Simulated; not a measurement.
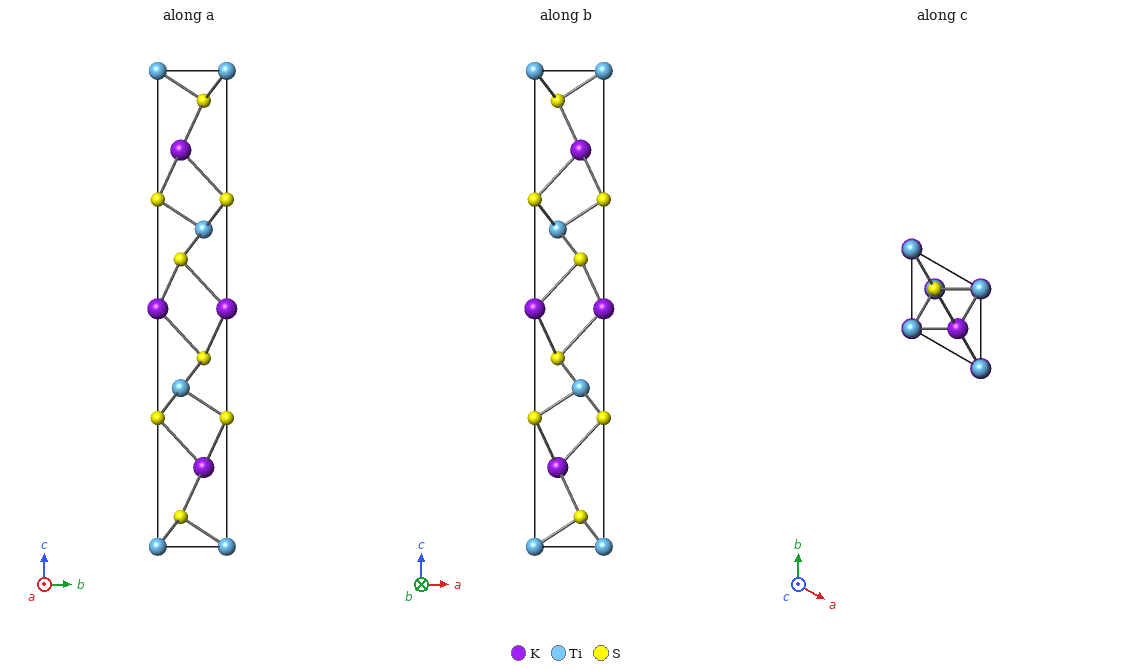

A ball-and-stick picture of a crystal structure, seen along the a axis, along the b axis and along the c axis. Atoms at the boundary of the conventional unit cell (the box) are drawn once for each face, edge or corner they touch.

Cell dimensions are a = 3.66 Å, b = 3.66 Å, c = 21.89 Å, α = 90.00°, β = 90.00°, γ = 120.00°.

The composition is KTiS₂.

Question: Which of the Bravais lattices applies?

Answer: Rhombohedral (trigonal R) lattice; the crystal system is trigonal.

Question: Space group?

Answer: R-3m (No. 166), with K on 3b, Ti on 3a and S on 6c.

Question: Is the bonded network molecular, chain-like, layered or three-dimensional?

Answer: With all bonds counted the structure is a three-dimensional framework. Leaving out the bonds to K, what remains is TiS2 layers parallel to (001).

Its origin is a structure listed in the Materials Project. Earlier steps of the study may have refined or changed the cell and positions. An electronic-structure calculation with the program was run on it.

A run of the calculation behind this (4 atoms in its input) needed 54 s of wall time on 2 threads of Intel Xeon 6975P-C (Granite Rapids), with a peak memory of 1.1 GiB. The host was shared, and the program was a development build.
